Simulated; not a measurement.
## TiAl3: geometry relaxation (part 1 of 2)

The run: geometry relaxation of TiAl3 (I4/mmm, 4 atoms in the cell). Method and program: DFT PBE, scalar-relativistic, plane waves, PAW, no spin polarisation.

The structure derives from a Materials Project entry.

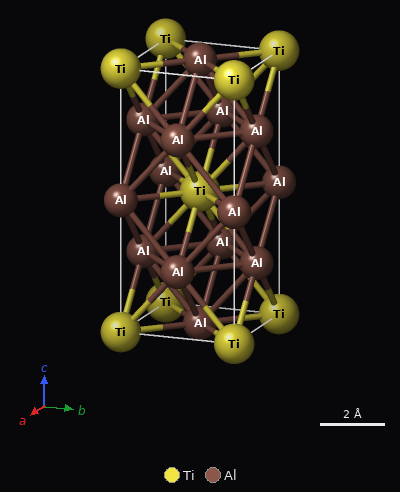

**Figure 1.** The structure as given in the input (ball-and-stick view of the cell 2 times as large as that of the calculation, set on its symmetry axes, seen slightly off an axis). Near neighbours in the crystal (not all of them lie inside the picture): Ti has 12 Al at 2.70 to 2.87 Å; Al has 8 Al at 2.70 to 2.87 Å and 4 Ti at 2.70 to 2.87 Å.

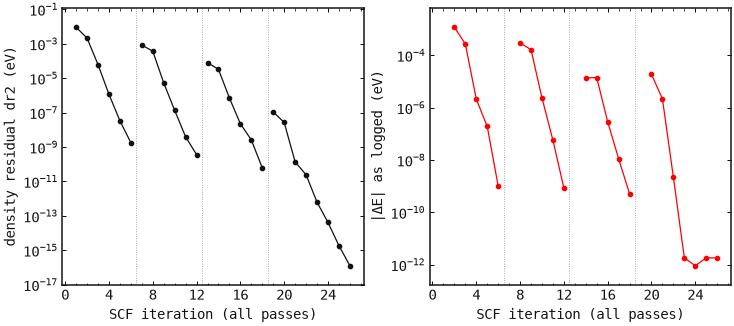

**Figure 2.** Convergence of the self-consistent field: density residual dr2 and size of the energy change against the SCF iteration. The dotted lines part the SCF passes of the relaxation: geometry steps, rejected trials and re-solves on a re-selected basis. The passes take 6, 6, 6 and 8 iterations.

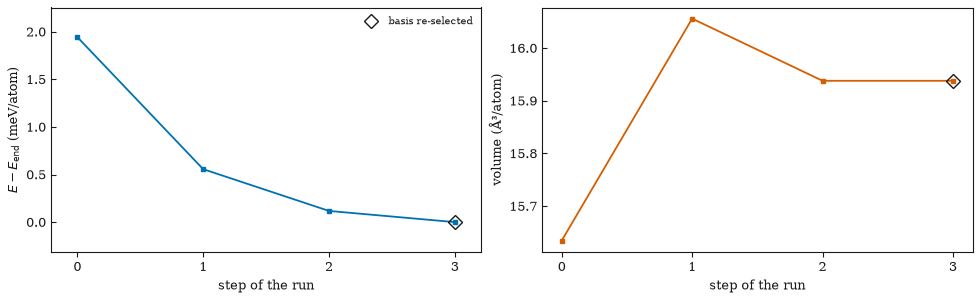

**Figure 3.** Progress of the relaxation, step by step (the first geometry is step 0 here and step 1 in the log).

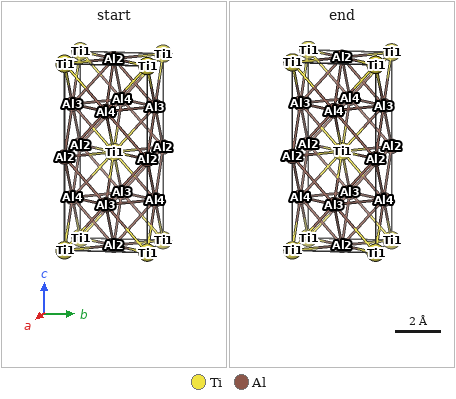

**Figure 4.** Before (left) and after (right) the relaxation, at one scale (ball-and-stick view of the cell 2 times as large as that of the calculation, set on its symmetry axes, seen slightly off an axis). The energy falls by 1.8 meV per atom in 2 geometry steps. All forces vanish by symmetry, so only the cell relaxes. The pressure goes from 2.10 to −0.01 GPa. The atoms keep their places relative to the cell (all moves are under 0.005 Å). Cell: a = b 3.822 → 3.845 Å (+0.6 %), c 8.561 → 8.623 Å (+0.7 %). Volume +1.9 %. Distances before and after: Al2–Al3 2.869 → 2.889 Å, Ti1–Al3 2.869 → 2.889 Å, Al3–Al4 2.703 → 2.719 Å, Ti1–Al2 2.703 → 2.719 Å. The space group stays I4/mmm (No. 139). A last SCF at the same geometry on a re-selected plane-wave basis shifts the energy by −0.1 meV per atom. (Atoms are counted from 1 in the order of the input.)

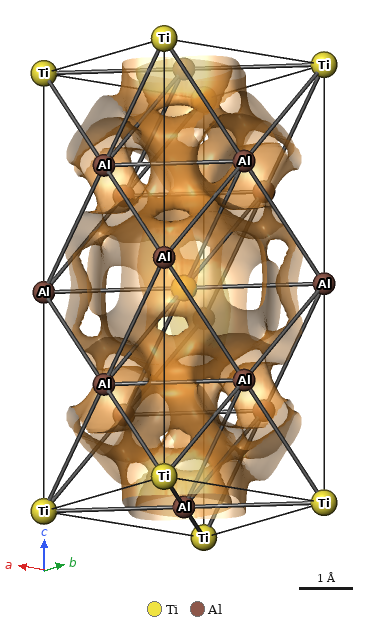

**Figure 5.** Isosurface of the ELF at 0.6 (orange), seen at an oblique angle. Core shells and regions of very low density are left out. Sticks mark near contacts. The outline is the cell set on symmetry axes. Values along some short contacts: Ti–Al (2.72 Å): the ELF is about 0.35 at the midpoint, which marks nearly free electrons, as in a simple metal. Al–Al (2.72 Å): the ELF peaks at about 0.70 between the atoms. The fields are those of the smooth PAW valence density.

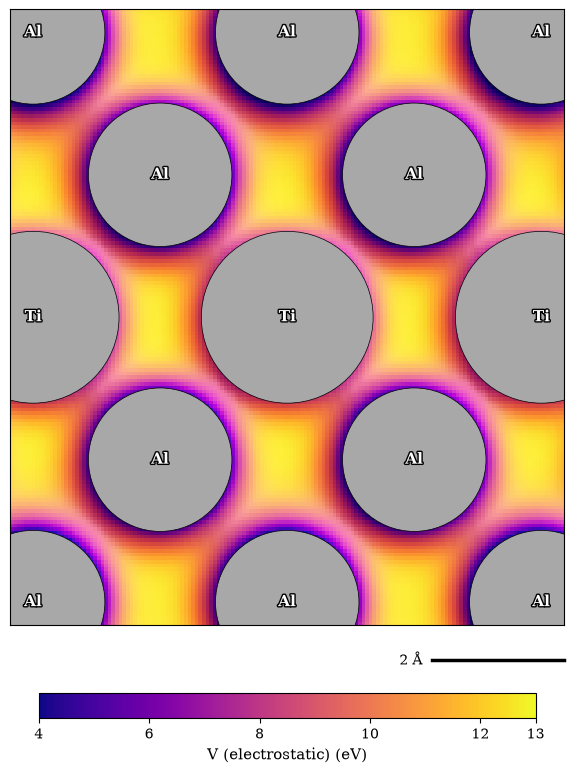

**Figure 6.** Electrostatic potential (local pseudopotential plus Hartree) felt by an electron on the (100) plane of the conventional cell. Grey discs, where drawn, cover atomic cores. The plane passes through Ti and Al nuclei. Outside the cores the potential energy rises away from the atoms and is highest about 1.9 Å from the nearest atoms; outside the discs it spans about 8 eV, and its zero is arbitrary.

The input that produced these results follows, with the program's output.

## Input file
```yaml
crystal:
  lattice:
    - [-1.9111067713, 1.9111067713, 4.2806687947]
    - [1.9111067713, -1.9111067713, 4.2806687947]
    - [1.9111067713, 1.9111067713, -4.2806687947]
  atoms:
    - { symbol: Ti, position: [0.0, 0.0, 0.0] }
    - { symbol: Al, position: [0.5, 0.5, 0.0] }
    - { symbol: Al, position: [0.75, 0.25, 0.5] }
    - { symbol: Al, position: [0.25, 0.75, 0.5] }
basis:
  ecutwfc: 420
kpoints:
  mp_grid: { grid: [16, 16, 16] }
hamiltonian:
  xc: pbe
scf:
  occupations: { method: gaussian, width: 0.1 }
output:
  forces: true
  stress: true
  eigenvalues: true
  write_density: true
  write_potential: true
  elf: true
  volumetric_format: npy
relax:
  adjacent_minimum: "off"
  f_tol: 0.005
  max_steps: 80
  cell: { stress_tol: 0.05 }
```

Launched with:
```bash
dft run input.yaml --threads 4 --pin off --max-ram 8192MiB --backend cpu --events-out ev --progress --plain --runs-dir out
```

## Log
```
Engine: dft, x86_64-unknown-linux-gnu
Pseudopotentials: kind: paw
Pseudopotential: Ti, paw, valence charge 12, recommended cutoff 420 eV (normal), Ti.paw
Pseudopotential: Al, paw, valence charge 3, recommended cutoff 420 eV (normal), Al.paw
Functional definition: PBE
  parameter kappa = 0.804
  parameter beta = 0.06672455060314922
  exchange = pbe_x(kappa = kappa, mu = beta*pi^2/3)
  correlation = pbe_c(beta = beta)
Crystal: 4 atoms, lattice volume = 62.538 Å³
Basis set: ecut = 420 eV, 1203 PW (Γ), exchange–correlation on 72×72×72 points (8 copies of the dense FFT grid, shifted against one another)
Bands: 15, of which v1, the nominal top of the filled ones, is band 11 counted from 1 (10 counted from 0)
Symmetry: 16 space group operations
Space group: I4/mmm (ITA 139), of the structure as read, at distance tolerance 4.0e-5 Å
k-points: 349 of 4096
Non-local potential: Ti, projectors of the file, l = 0: 3, l = 1: 2, l = 2: 3, l = 3: 1
Non-local potential: Al, projectors of the file, l = 0: 2, l = 1: 2, l = 2: 1
PAW form: soft (Blöchl's): semilocal exchange-correlation on the pseudo side does not see the compensation charge
PAW one-centre angular grid: Ti, 590 points (default); XC on 64 Gauss nodes
PAW one-centre angular grid: Al, 110 points (default); XC on 64 Gauss nodes
Initial density: superposition of atomic densities (neutral atoms: chi_scale 0, normalization atom), corrected by the library's trained network
Initial wavefunctions: pseudopotential atomic-orbital guess
Functional: x = pbe(κ = 0.804, μ = 0.2195149727645171), c = pbe(β = 0.06672455060314922)
SCF iter   1: F=—  HF=-4113.759594 eV  |F-HF|=—  |Δ(HF+E_count)|=         —  Δρ=3.19e-3  dr2=9.19e-3  ethr=1.77e-3  ⟨swp⟩=5.4  Hψ=30141  notcnv=0
preconditioner: auto → Kerker (q_TF=auto, 2.275 Å⁻¹)  [metal: Δε(μ)=0.010 eV  Ē_g=5.565 eV  σ=0.100 eV  W_gap=0.06  n_scr=10 (ndim 8)  ℏωp=16.9 eV  f_vac=0.000  D(μ)=1.71/eV (n_scr^D=10)]
SCF iter   2: F=—  HF=-4113.758405 eV  |F-HF|=—  |Δ(HF+E_count)|=   1.19e-3  Δρ=1.57e-3  dr2=2.14e-3  ethr=4.38e-5  ⟨swp⟩=1.0  Hψ=8027  notcnv=0
SCF iter   3: F=—  HF=-4113.758133 eV  |F-HF|=—  |Δ(HF+E_count)|=   2.72e-4  Δρ=2.96e-4  dr2=6.16e-5  ethr=1.02e-5  ⟨swp⟩=2.0  Hψ=6125  notcnv=0
SCF iter   4: F=—  HF=-4113.758135 eV  |F-HF|=—  |Δ(HF+E_count)|=   2.13e-6  Δρ=3.85e-5  dr2=1.16e-6  ethr=2.93e-7  ⟨swp⟩=2.5  Hψ=7319  notcnv=0
iter 5 did not close the SCF: its close was put off for the readings that it lacked (scf_convergence_deferred on its scf_iter line)
SCF iter   5: F=-4113.758135 eV  HF=-4113.758135 eV  |F-HF|=4.85e-9  |Δ(HF+E_count)|=   1.92e-7  Δρ=8.46e-6  dr2=3.36e-8  ethr=5.50e-9  ⟨swp⟩=2.4  Hψ=7454  notcnv=0
SCF iter   6: F=-4113.758135 eV  HF=-4113.758135 eV  |F-HF|=8.63e-10  |Δ(HF+E_count)|=   1.02e-9  Δρ=1.55e-6  dr2=1.78e-9  ethr=1.60e-10  ⟨swp⟩=5.4  Hψ=26861  notcnv=0
SCF 1 converged in 6 iterations: F = -4113.758135 eV  dr2 = 1.78e-9
  greatest PAW one-centre occupation: 0.999 electrons in one spin orbital (limit 2), on the Ti atom at site 0 (counted from 0), in its partial waves of l = 0
relax step   1: F+E_penalty+E_count = -4113.75813487 eV  Δ(F+E_penalty+E_count) = +0.000e0 eV  max|allowed force component| = 1.041e-17 eV/Å  Δτ_max = 0.0000 Å  P = +2.096 GPa  Ω = 62.538 Å³  (6 SCF iters, dr2 threshold 1.00e-7 eV, accepted)
Crystal: 4 atoms, lattice volume = 64.224 Å³
Basis set: ecut = 420 eV, 1299 PW (Γ), exchange–correlation on 72×72×72 points (8 copies of the dense FFT grid, shifted against one another)
Initial density: handed on by an earlier stage of this run
Initial wavefunctions: those handed on with the density
iter 1 solved again at ethr=4.69e-6 eV; its pass at ethr=3.10e-3 eV (dr2=9.85e-4 eV) is discarded
SCF iter   1: F=—  HF=-4113.764151 eV  |F-HF|=—  |Δ(HF+E_count)|=         —  Δρ=8.73e-4  dr2=8.43e-4  ethr=4.69e-6  ⟨swp⟩=1.8  Hψ=33027  notcnv=0
preconditioner: auto → Kerker (q_TF=auto, 2.265 Å⁻¹)  [metal: Δε(μ)=0.009 eV  Ē_g=5.440 eV  σ=0.100 eV  W_gap=0.05  n_scr=10 (ndim 8)  ℏωp=16.7 eV  f_vac=0.000  D(μ)=1.74/eV (n_scr^D=10)]
SCF iter   2: F=—  HF=-4113.763850 eV  |F-HF|=—  |Δ(HF+E_count)|=   3.01e-4  Δρ=5.74e-4  dr2=3.74e-4  ethr=4.01e-6  ⟨swp⟩=1.0  Hψ=5235  notcnv=0
SCF iter   3: F=—  HF=-4113.763685 eV  |F-HF|=—  |Δ(HF+E_count)|=   1.65e-4  Δρ=8.64e-5  dr2=5.35e-6  ethr=1.78e-6  ⟨swp⟩=2.3  Hψ=7426  notcnv=0
iter 4 did not close the SCF: its close was put off for the readings that it lacked (scf_convergence_deferred on its scf_iter line)
SCF iter   4: F=-4113.763683 eV  HF=-4113.763683 eV  |F-HF|=7.24e-8  |Δ(HF+E_count)|=   2.38e-6  Δρ=1.50e-5  dr2=1.36e-7  ethr=2.55e-8  ⟨swp⟩=2.4  Hψ=8029  notcnv=0
iter 5 did not close the SCF: its close was put off for the readings that it lacked (scf_convergence_deferred on its scf_iter line)
SCF iter   5: F=-4113.763683 eV  HF=-4113.763683 eV  |F-HF|=2.71e-9  |Δ(HF+E_count)|=   5.72e-8  Δρ=2.39e-6  dr2=3.91e-9  ethr=6.48e-10  ⟨swp⟩=2.2  Hψ=7796  notcnv=0
SCF iter   6: F=-4113.763683 eV  HF=-4113.763683 eV  |F-HF|=3.11e-10  |Δ(HF+E_count)|=  8.48e-10  Δρ=8.14e-7  dr2=3.65e-10  ethr=1.86e-11  ⟨swp⟩=3.7  Hψ=23709  notcnv=0
SCF 2 converged in 6 iterations: F = -4113.763683 eV  dr2 = 3.65e-10
relax step   2: F+E_penalty+E_count = -4113.76368299 eV  Δ(F+E_penalty+E_count) = -5.548e-3 eV  max|allowed force component| = 7.806e-18 eV/Å  Δτ_max = 0.0000 Å  P = -0.781 GPa  Ω = 64.224 Å³  energy of the carried Pulay correction = -5.918e-4 eV  (6 SCF iters, dr2 threshold 4.00e-7 eV, accepted)
Crystal: 4 atoms, lattice volume = 63.751 Å³
iter 1 solved again at ethr=3.17e-7 eV; its pass at ethr=3.10e-3 eV (dr2=6.65e-5 eV) is discarded
```
